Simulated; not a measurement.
**Geometry relaxation of Cu (part 3 of 3)**

Cu (slab, 28 atoms in the cell); DFT PBE+D3(BJ), scalar-relativistic, plane waves, PAW, no spin polarisation; cutoff 420 eV, 6×4×1 k-mesh, Gaussian smearing of 0.1 eV. The structure derives from an entry of the Crystallography Open Database. The input holds or restrains some coordinates.

### Output, continued
```
  k-point 13: bands = ["-110.0139", "-110.0139", "-110.0137", "-110.0137", "-110.0033", "-110.0033", "-110.0031", "-110.0031", "-109.9682", "-109.9682", ... 110 levels left out ..., "-2.4689", "-2.4689", "-1.9494", "-1.9494", "-1.8253", "-1.8253", "-1.7846", "-1.7846", "-1.7364", "-1.7364", "-1.4804", "-1.4804", "-1.4356", "-1.4356", "-1.4141", "-1.4141", "-1.3650", "-1.3650", "-1.2946", "-1.2946", "-1.2501", "-1.2501", "-1.1541", "-1.1541", "-1.0329", "-1.0329", "-1.0184", "-1.0184", "-0.9485",
      "-0.9485", "-0.9098", "-0.9098", "-0.8706", "-0.8706", "-0.8108", "-0.8108", "-0.7110", "-0.7110", "-0.6960", "-0.6960", "-0.6431", "-0.6431", "-0.6207", "-0.6207", "-0.5975", "-0.5975", "-0.5258", "-0.5258", "-0.5196", "-0.5196", "-0.4511", "-0.4511", "-0.4136", "-0.4136", "-0.3819", "-0.3819", "-0.3185", "-0.3185", "-0.2727", "-0.2727", "-0.1619", "-0.1619", "-0.1432", "-0.1432", "-0.1118", "-0.1118", "-0.0585", "-0.0585", "-0.0262",
      "-0.0262", "0.0506", "0.0506", "0.1014", "0.1014", "0.1350", "0.1350", "0.1667", "0.1667", "0.1958", "0.1958", "0.2159", "0.2159", "0.2540", "0.2540", "0.3241", "0.3241", "0.3467", "0.3467", "0.3517", "0.3517", "0.3778", "0.3778", "0.3966", "0.3966", "0.4109", "0.4109", "0.4675", "0.4675", "0.5203", "0.5203", "0.5465", "0.5465", "0.5641", "0.5641", "0.6191", "0.6191", "0.6453", "0.6453", "0.6781",
      "0.6781", "0.7292", "0.7292", "0.7682", "0.7682", "0.8271", "0.8271", "0.8430", "0.8430", "0.8820", "0.8820", "0.9060", "0.9060", "0.9441", "0.9441", "0.9584", "0.9584", "0.9995", "0.9995", "1.0437", "1.0437", "1.0776", "1.0776", "1.1267", "1.1267", "1.1820", "1.1820", "1.1824", "1.1824", "1.3186", "1.3186", "1.7007", "1.7007", "1.7115", "1.7115", "2.2325", "2.2325", "2.7486", "2.7486", "3.5401",
      "3.5401", "4.1049", "4.1049", "4.2196", "4.2196", "4.7357", "4.7357", "5.3176", "5.3176", "5.8465", "5.8465", "6.2089", "6.2089", "6.9635", "6.9635", "7.3676", "7.3676", "7.8410", "7.8410", "8.5301", "8.5301", "8.6021", "8.6021", "9.0647", "9.0647", "9.2667", "9.2667", "9.3476", "9.3476", "9.5102", "9.5102", "9.5368", "9.5368", "9.6618", "9.6618", "9.9142", "9.9142", "10.2633", "10.2633", "10.6317",
      "10.6317", "10.6794", "10.6794", "10.8572", "10.8572", "10.9308", "10.9308", "11.3011", "11.3011", "11.4797", "11.4797"]
--- Relaxed structure (4 steps of the walk, 4 accepted, 0 SCFs on fresh bases) ---
  F+E_penalty+E_count = -185508.11528444 eV   max|allowed force component| = 9.609e-3 eV/Å
  atoms:
    - { symbol: Cu, position: [0.1363636363500001, 0.7727272727000001, 0.362529285] }
    - { symbol: Cu, position: [0.13636363635000004, 0.2727272727000001, 0.362529285] }
    - { symbol: Cu, position: [0.6363636363500002, 0.7727272727000001, 0.362529285] }
    - { symbol: Cu, position: [0.6363636363500002, 0.2727272727000001, 0.362529285] }
    - { symbol: Cu, position: [0.27272727275, 0.5454545455, 0.40835285670000004] }
    - { symbol: Cu, position: [0.2727272727500001, 0.045454545500000006, 0.40835285670000004] }
    - { symbol: Cu, position: [0.7727272727500001, 0.5454545455, 0.40835285670000004] }
    - { symbol: Cu, position: [0.77272727275, 0.045454545500000006, 0.40835285670000004] }
    - { symbol: Cu, position: [0.4090909091000001, 0.3181818182000001, 0.45417642830000005] }
    - { symbol: Cu, position: [0.40909090910000007, 0.8181818182000001, 0.45417642830000005] }
    - { symbol: Cu, position: [0.9090909091, 0.3181818182000001, 0.45417642830000005] }
    - { symbol: Cu, position: [0.9090909090999999, 0.8181818182000001, 0.45417642830000005] }
    - { symbol: Cu, position: [0.5445859943780235, 0.0888475494822259, 0.5013694681937754] }
    - { symbol: Cu, position: [0.5445859943780236, 0.588847549482226, 0.5013694681937754] }
    - { symbol: Cu, position: [0.04458599437802365, 0.0888475494822259, 0.5013694681937754] }
    - { symbol: Cu, position: [0.04458599437802371, 0.588847549482226, 0.5013694681937754] }
    - { symbol: Cu, position: [0.6795283039952833, 0.8584726079171273, 0.546659830756801] }
    - { symbol: Cu, position: [0.6795283039952834, 0.3584726079171274, 0.546659830756801] }
    - { symbol: Cu, position: [0.17952830399528333, 0.8584726079171273, 0.546659830756801] }
    - { symbol: Cu, position: [0.17952830399528333, 0.3584726079171274, 0.546659830756801] }
    - { symbol: Cu, position: [0.81667759000902, 0.6325921506800364, 0.595380606153158] }
    - { symbol: Cu, position: [0.81667759000902, 0.1325921506800363, 0.595380606153158] }
    - { symbol: Cu, position: [0.31667759000901985, 0.6325921506800364, 0.595380606153158] }
    - { symbol: Cu, position: [0.31667759000901985, 0.1325921506800363, 0.595380606153158] }
    - { symbol: Cu, position: [0.9528020654867269, 0.40439759676898934, 0.6362774881754586] }
    - { symbol: Cu, position: [0.9528020654867269, 0.9043975967689896, 0.6362774881754586] }
    - { symbol: Cu, position: [0.45280206548672675, 0.40439759676898934, 0.6362774881754586] }
    - { symbol: Cu, position: [0.45280206548672686, 0.9043975967689896, 0.6362774881754586] }
```

### Trajectory as extended XYZ (Å, eV, eV/Å), 4 frames, from step=1 to step=4
```
28
Lattice="5.0394 0.0000 0.0000 -2.5197 8.3568 0.0000 0.0000 0.0000 23.4464" Properties=species:S:1:pos:R:3:forces:R:3 step=1 energy=-185508.02554
Cu   -1.2598    6.4576    8.5000   -0.0021   0.0011   0.2928
Cu    0.0000    2.2791    8.5000   -0.0021   0.0011   0.2928
Cu    1.2598    6.4576    8.5000   -0.0021   0.0011   0.2928
Cu    2.5197    2.2791    8.5000   -0.0021   0.0011   0.2928
Cu    0.0000    4.5583    9.5744   -0.0012   0.0001  -0.3521
Cu    1.2598    0.3799    9.5744   -0.0012   0.0001  -0.3521
Cu    2.5197    4.5583    9.5744   -0.0012   0.0001  -0.3521
Cu    3.7795    0.3799    9.5744   -0.0012   0.0001  -0.3521
Cu    1.2598    2.6590   10.6488   -0.0002   0.0591  -0.1419
Cu    0.0000    6.8374   10.6488   -0.0002   0.0591  -0.1419
Cu    3.7795    2.6590   10.6488   -0.0002   0.0591  -0.1419
Cu    2.5197    6.8374   10.6488   -0.0002   0.0591  -0.1419
Cu    2.5197    0.7597   11.7232    0.0000   0.0000   0.0000
Cu    1.2598    4.9381   11.7232    0.0000   0.0000   0.0000
Cu    0.0000    0.7597   11.7232    0.0000   0.0000   0.0000
Cu   -1.2598    4.9381   11.7232    0.0000   0.0000   0.0000
Cu    1.2598    7.2173   12.7976    0.0002  -0.0591   0.1419
Cu    2.5197    3.0389   12.7976    0.0002  -0.0591   0.1419
Cu   -1.2598    7.2173   12.7976    0.0002  -0.0591   0.1419
Cu    0.0000    3.0389   12.7976    0.0002  -0.0591   0.1419
Cu    2.5197    5.3180   13.8720    0.0012  -0.0001   0.3521
Cu    3.7795    1.1396   13.8720    0.0012  -0.0001   0.3521
Cu    0.0000    5.3180   13.8720    0.0012  -0.0001   0.3521
Cu    1.2598    1.1396   13.8720    0.0012  -0.0001   0.3521
Cu    3.7795    3.4187   14.9464    0.0021  -0.0011  -0.2927
Cu    2.5197    7.5971   14.9464    0.0021  -0.0011  -0.2927
Cu    1.2598    3.4187   14.9464    0.0021  -0.0011  -0.2927
Cu    0.0000    7.5971   14.9464    0.0021  -0.0011  -0.2927
28
Lattice="5.0394 0.0000 0.0000 -2.5197 8.3568 0.0000 0.0000 0.0000 23.4464" Properties=species:S:1:pos:R:3:forces:R:3 step=2 energy=-185508.07274
Cu   -1.2598    6.4576    8.5000   -0.0022   0.0007   0.2954
Cu    0.0000    2.2791    8.5000   -0.0022   0.0007   0.2954
Cu    1.2598    6.4576    8.5000   -0.0022   0.0007   0.2954
Cu    2.5197    2.2791    8.5000   -0.0022   0.0007   0.2954
Cu    0.0000    4.5583    9.5744   -0.0007   0.0074  -0.3186
Cu    1.2598    0.3799    9.5744   -0.0007   0.0074  -0.3186
Cu    2.5197    4.5583    9.5744   -0.0007   0.0074  -0.3186
Cu    3.7795    0.3799    9.5744   -0.0007   0.0074  -0.3186
Cu    1.2598    2.6590   10.6488    0.0005   0.0398  -0.1008
Cu    0.0000    6.8374   10.6488    0.0005   0.0398  -0.1008
Cu    3.7795    2.6590   10.6488    0.0005   0.0398  -0.1008
Cu    2.5197    6.8374   10.6488    0.0005   0.0398  -0.1008
Cu    2.5199    0.7553   11.7339    0.0000   0.0011   0.0004
Cu    1.2601    4.9337   11.7339    0.0000   0.0011   0.0004
Cu    0.0002    0.7553   11.7339    0.0000   0.0011   0.0004
Cu   -1.2596    4.9337   11.7339    0.0000   0.0011   0.0004
Cu    1.2603    7.2063   12.8072    0.0001  -0.0507   0.0705
Cu    2.5201    3.0279   12.8072    0.0001  -0.0507   0.0705
Cu   -1.2594    7.2063   12.8072    0.0001  -0.0507   0.0705
Cu    0.0004    3.0279   12.8072    0.0001  -0.0507   0.0705
Cu    2.5203    5.3096   13.8993    0.0005   0.0029   0.2455
Cu    3.7801    1.1312   13.8993    0.0005   0.0029   0.2455
Cu    0.0006    5.3096   13.8993    0.0005   0.0029   0.2455
Cu    1.2604    1.1312   13.8993    0.0005   0.0029   0.2455
Cu    3.7803    3.4082   14.9382    0.0019  -0.0007  -0.1930
Cu    2.5205    7.5866   14.9382    0.0019  -0.0007  -0.1930
Cu    1.2606    3.4082   14.9382    0.0019  -0.0007  -0.1930
Cu    0.0008    7.5866   14.9382    0.0019  -0.0007  -0.1930
28
Lattice="5.0394 0.0000 0.0000 -2.5197 8.3568 0.0000 0.0000 0.0000 23.4464" Properties=species:S:1:pos:R:3:forces:R:3 step=3 energy=-185508.11528
Cu   -1.2598    6.4576    8.5000   -0.0025  -0.0006   0.3003
Cu    0.0000    2.2791    8.5000   -0.0025  -0.0006   0.3003
Cu    1.2598    6.4576    8.5000   -0.0025  -0.0006   0.3003
Cu    2.5197    2.2791    8.5000   -0.0025  -0.0006   0.3003
Cu    0.0000    4.5583    9.5744    0.0001   0.0207  -0.2592
Cu    1.2598    0.3799    9.5744    0.0001   0.0207  -0.2592
Cu    2.5197    4.5583    9.5744    0.0001   0.0207  -0.2592
Cu    3.7795    0.3799    9.5744    0.0001   0.0207  -0.2592
Cu    1.2598    2.6590   10.6488    0.0022  -0.0154  -0.0521
Cu    0.0000    6.8374   10.6488    0.0022  -0.0154  -0.0521
Cu    3.7795    2.6590   10.6488    0.0022  -0.0154  -0.0521
Cu    2.5197    6.8374   10.6488    0.0022  -0.0154  -0.0521
Cu    2.5205    0.7425   11.7553   -0.0002  -0.0091   0.0025
Cu    1.2607    4.9209   11.7553   -0.0002  -0.0091   0.0025
Cu    0.0008    0.7425   11.7553   -0.0002  -0.0091   0.0025
Cu   -1.2590    4.9209   11.7553   -0.0002  -0.0091   0.0025
Cu    1.2613    7.1741   12.8172    0.0004  -0.0016  -0.0071
Cu    2.5212    2.9957   12.8172    0.0004  -0.0016  -0.0071
Cu   -1.2584    7.1741   12.8172    0.0004  -0.0016  -0.0071
Cu    0.0015    2.9957   12.8172    0.0004  -0.0016  -0.0071
Cu    2.5216    5.2865   13.9595   -0.0003   0.0022   0.0097
Cu    3.7814    1.1081   13.9595   -0.0003   0.0022   0.0097
Cu    0.0019    5.2865   13.9595   -0.0003   0.0022   0.0097
Cu    1.2618    1.1081   13.9595   -0.0003   0.0022   0.0097
Cu    3.7826    3.3795   14.9184    0.0003   0.0035   0.0065
Cu    2.5227    7.5579   14.9184    0.0003   0.0035   0.0065
Cu    1.2629    3.3795   14.9184    0.0003   0.0035   0.0065
Cu    0.0030    7.5579   14.9184    0.0003   0.0035   0.0065
28
Lattice="5.0394 0.0000 0.0000 -2.5197 8.3568 0.0000 0.0000 0.0000 23.4464" Properties=species:S:1:pos:R:3:forces:R:3 step=4 energy=-185508.11528
Cu   -1.2598    6.4576    8.5000   -0.0025  -0.0007   0.3003
Cu    0.0000    2.2791    8.5000   -0.0025  -0.0007   0.3003
Cu    1.2598    6.4576    8.5000   -0.0025  -0.0007   0.3003
Cu    2.5197    2.2791    8.5000   -0.0025  -0.0007   0.3003
Cu    0.0000    4.5583    9.5744    0.0001   0.0207  -0.2593
Cu    1.2598    0.3799    9.5744    0.0001   0.0207  -0.2593
Cu    2.5197    4.5583    9.5744    0.0001   0.0207  -0.2593
Cu    3.7795    0.3799    9.5744    0.0001   0.0207  -0.2593
Cu    1.2598    2.6590   10.6488    0.0022  -0.0154  -0.0521
Cu    0.0000    6.8374   10.6488    0.0022  -0.0154  -0.0521
Cu    3.7795    2.6590   10.6488    0.0022  -0.0154  -0.0521
Cu    2.5197    6.8374   10.6488    0.0022  -0.0154  -0.0521
Cu    2.5205    0.7425   11.7553   -0.0002  -0.0091   0.0023
Cu    1.2607    4.9209   11.7553   -0.0002  -0.0091   0.0023
Cu    0.0008    0.7425   11.7553   -0.0002  -0.0091   0.0023
Cu   -1.2590    4.9209   11.7553   -0.0002  -0.0091   0.0023
Cu    1.2613    7.1741   12.8172    0.0004  -0.0015  -0.0072
Cu    2.5212    2.9957   12.8172    0.0004  -0.0015  -0.0072
Cu   -1.2584    7.1741   12.8172    0.0004  -0.0015  -0.0072
Cu    0.0015    2.9957   12.8172    0.0004  -0.0015  -0.0072
Cu    2.5216    5.2865   13.9595   -0.0003   0.0024   0.0096
Cu    3.7814    1.1081   13.9595   -0.0003   0.0024   0.0096
Cu    0.0019    5.2865   13.9595   -0.0003   0.0024   0.0096
Cu    1.2618    1.1081   13.9595   -0.0003   0.0024   0.0096
Cu    3.7826    3.3795   14.9184    0.0003   0.0036   0.0063
Cu    2.5227    7.5579   14.9184    0.0003   0.0036   0.0063
Cu    1.2629    3.3795   14.9184    0.0003   0.0036   0.0063
Cu    0.0030    7.5579   14.9184    0.0003   0.0036   0.0063
```

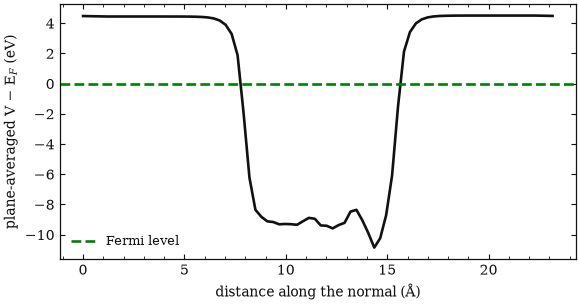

Plane average of the electrostatic potential energy of an electron across the cell, from the Fermi level. The vacuum level lies 4.51 eV above the Fermi level on the upper side and 4.45 eV on the lower.

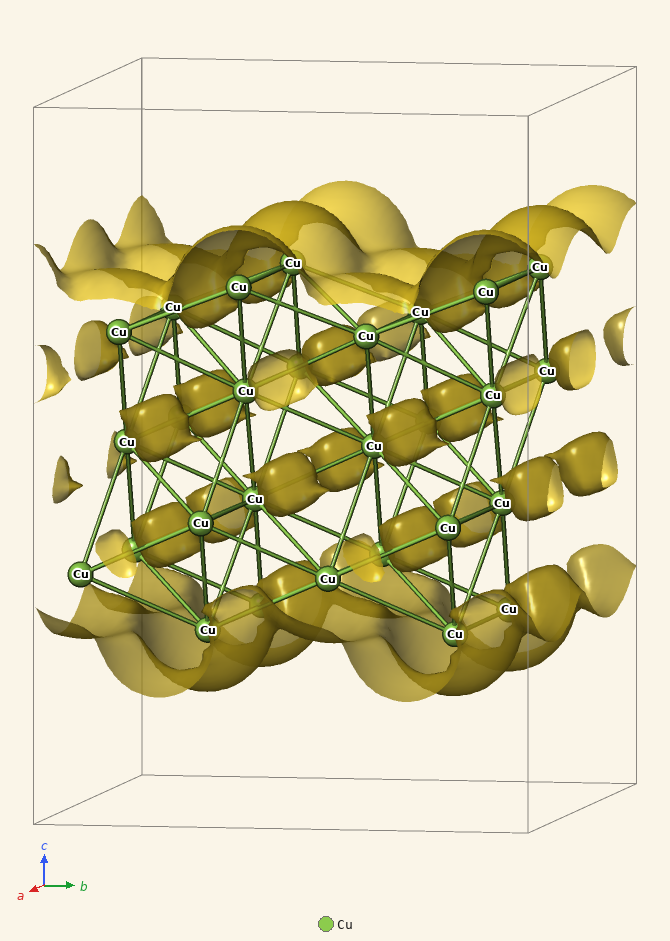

Isosurface of the valence electron density at 0.2 e/Å³ (yellow), seen slightly off an axis. Sticks mark near contacts. At this value the density is joined into sheets; it holds about 100 % of the electrons treated as valence (semicore included). On the grid the lowest density along these lines, outside the cores, is 0.31 e/Å³ (Cu–Cu, 2.47 Å), 0.29 e/Å³ (Cu–Cu, 2.52 Å) and 0.27 e/Å³ (Cu–Cu, 2.56 Å). The fields are those of the smooth PAW valence density.

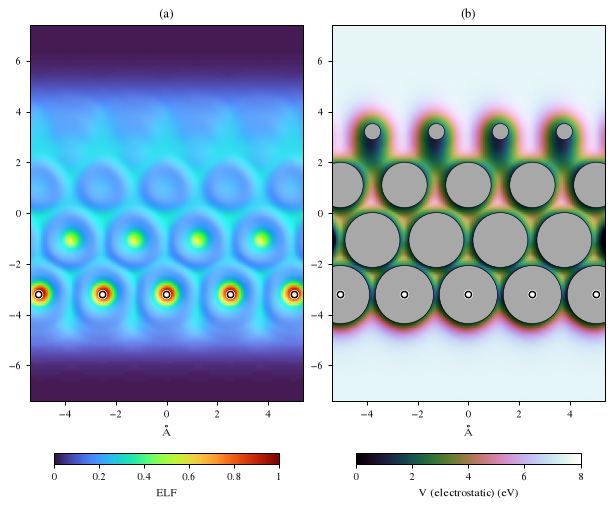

(a) ELF; (b) electrostatic potential energy of an electron on the (010) plane of the calculation cell, a cut from vacuum to vacuum. Circles mark the nuclei in the plane (Cu). Grey discs, where drawn, cover atomic cores. Cu–Cu (2.52 Å): the ELF is about 0.25 at the midpoint (no shared electron pair). The strong features right at Cu lie inside the PAW spheres (semicore, d or f shells) and say nothing about bonding.

### Results in brief

```csv
quantity,value
outcome,converged under the restraints of the input
electrons treated,532
free energy,−185508.1153 eV
"work function, top face",4.51 eV
"work function, bottom face",4.45 eV
Fermi energy,2.679 eV
gap on the k-point mesh,none (metallic)
final volume,987.40 Å³
work function (upper face),4.51 eV
"largest force (length of the vector) at the end, held atoms and coordinates included",0.300 eV/Å
hardware,"8 threads of Intel Xeon @ 2.50GHz (Skylake/Cascade Lake), 189 GiB of memory available, shared host"
wall time,11 min (CPU time 82 min)
peak memory,11 GiB
```

### Notes

The program warns: the k-point mesh lowers the symmetry that the run can use.
